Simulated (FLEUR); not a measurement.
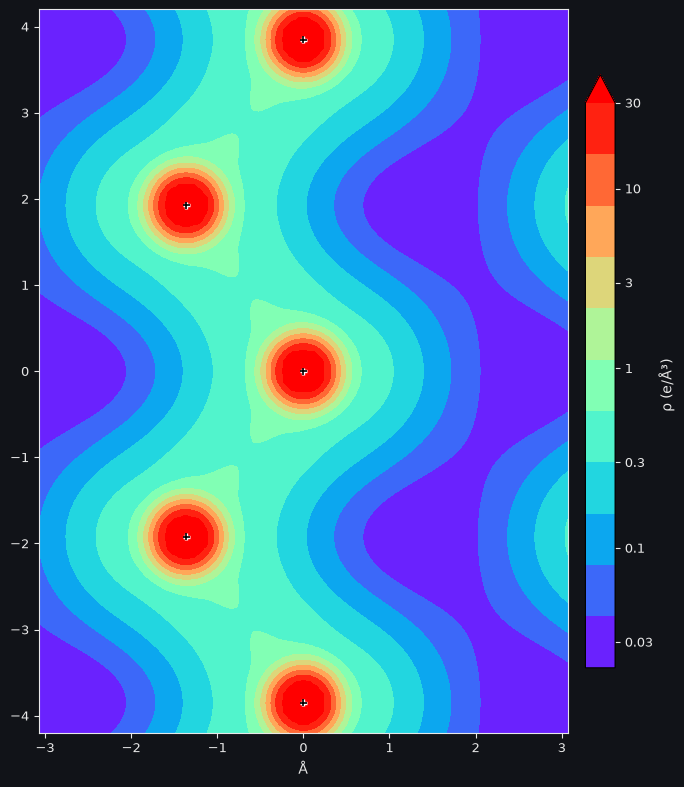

The total electron density on a plane through atoms (crosses mark nuclei in the plane).

Computed with Kohn-Sham DFT of a periodic cell, PBE, all-electron in FLEUR.

Candidates:
A. Cu, a = 2.89 Å, b = 2.89 Å, c = 2.75 Å, α = 90.00°, β = 90.00°, γ = 90.00°. Space group I4/mmm; a cell that goes back to a database of computed crystals (as listed there, or changed since), not necessarily the ambient phase.
B. Ru, a = 2.71 Å, b = 2.71 Å, c = 4.28 Å, α = 90.00°, β = 90.00°, γ = 120.00°. Space group P6₃/mmc.
C. Si, a = 5.44 Å, b = 5.44 Å, c = 5.44 Å, α = 90.00°, β = 90.00°, γ = 90.00°. Space group Fd-3m; a cell that goes back to a database of computed crystals (as listed there, or changed since), not necessarily the ambient phase.

Question: Which system is this?

Answer: Candidate C: Si on the (011) plane of the conventional cell, which holds Si. Si–Si (2.36 Å): ρ at the midpoint is about 0.57 e/Å³.

Time and hardware: 3 timed runs behind this (PBE single point) took 3.5 to 76 s of wall time each, on 1 to 2 threads of various Arm Neoverse and Intel Xeon processors. Launch command of the longest: `inpgen -f crystal.txt -profile fastHighL; fleur_MPI`. The hosts were shared with other jobs, which can slow a run.
